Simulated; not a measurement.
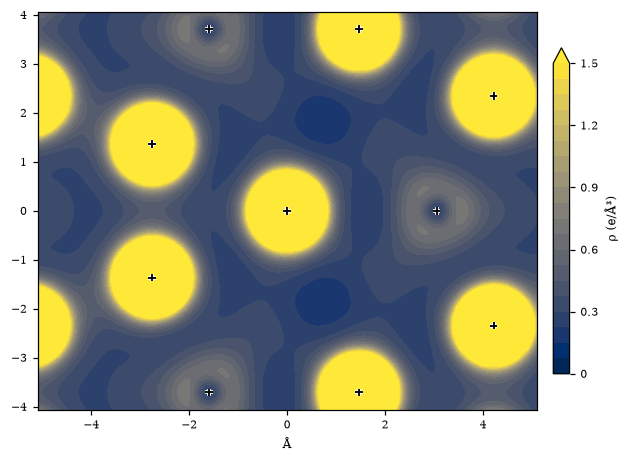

The valence pseudo-density on a plane through atoms (crosses mark nuclei in the plane).

The calculation used DFT PBE, scalar-relativistic, plane waves, PAW.

Candidates:
A. KNbO3, a = 3.99 Å, b = 3.99 Å, c = 4.22 Å, α = 90.00°, β = 90.00°, γ = 90.00°. Space group P4mm.
B. Re3B, a = 2.93 Å, b = 9.49 Å, c = 7.42 Å, α = 90.00°, β = 90.00°, γ = 90.00°. Space group Cmcm; changed on purpose from its base cell (volume × 1.03, shape and atoms relaxed); computed pressure about −10 GPa in this cell; computed without spin polarisation.

> Which system is this?

Candidate B: Re3B on the (100) plane of the conventional cell, which holds Re and B. Re–Re (2.73 Å): the density is about 0.47 e/Å³ at the midpoint.

Of two timed runs behind this, the shorter took 52 s of wall time and the longer 1.8 min, on 2 threads of Intel Xeon 6975P-C (Granite Rapids) or Intel Xeon Platinum 8375C (Ice Lake). Shared hosts; development build.
